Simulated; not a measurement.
A periodic structure is given below.

```cif
data_structure
_symmetry_space_group_name_H-M 'I 4/m m m'
_symmetry_Int_Tables_number 139
_cell_length_a 3.9551
_cell_length_b 3.9551
_cell_length_c 11.9241
_cell_angle_alpha 90.000
_cell_angle_beta 90.000
_cell_angle_gamma 90.000
_cell_volume 186.52
loop_
_atom_site_label
_atom_site_type_symbol
_atom_site_symmetry_multiplicity
_atom_site_Wyckoff_symbol
_atom_site_fract_x
_atom_site_fract_y
_atom_site_fract_z
_atom_site_occupancy
Sr1 Sr 2 a 0.00000 0.00000 0.00000 1
P1 P 4 e 0.50000 0.50000 0.14142 1
Rh1 Rh 4 d 0.50000 0.00000 0.25000 1
```

Q: Before looking at a picture, describe the arrangement of atoms.

A: The formula is SrP₂Rh₂. Its lattice is body-centred tetragonal, its space group I4/mmm (No. 139). It adopts the structure known as ThCr₂Si₂ type. Atoms per cell: 10 (2 Sr, 4 P, 4 Rh). About every Sr there are eight P in a distorted cubic arrangement at 3.27 Å. The coordination shell of P holds four Sr and four Rh (3.27 Å to Sr, 2.36 Å to Rh). The Rh atoms are each bonded to four P in a tetrahedral arrangement at 2.36 Å. Some metal-metal contacts may not be counted. With all bonds counted the structure is a three-dimensional framework. Leaving out the bonds to Sr, what remains is PRh layers parallel to (001).

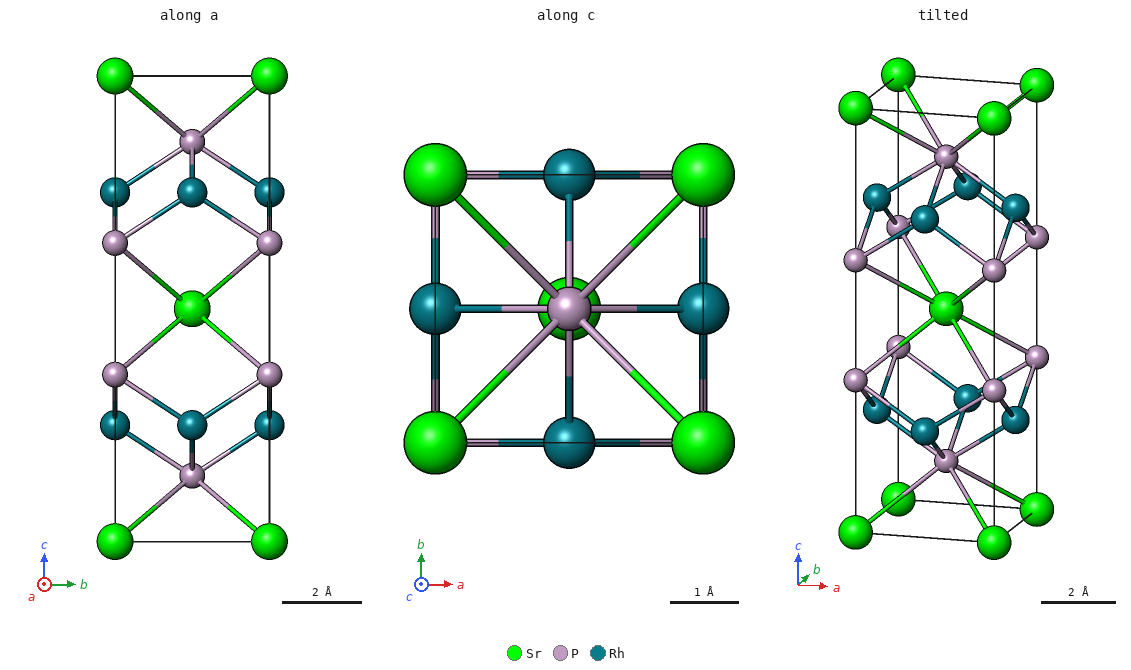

The figure gives a ball-and-stick picture of the atoms, viewed along the a axis, along the c axis and slightly off an axis. The parallelepiped is the conventional unit cell. Colours: strontium green, phosphorus pink, rhodium blue.

Origin of the cell: a structure listed in the Materials Project. Earlier steps of the study may have refined or changed the cell and positions. A calculation with the program used it as input.

The PBE single point behind this (5 atoms in its input) took 2 min on one thread (processor not recorded). The program was a development build.
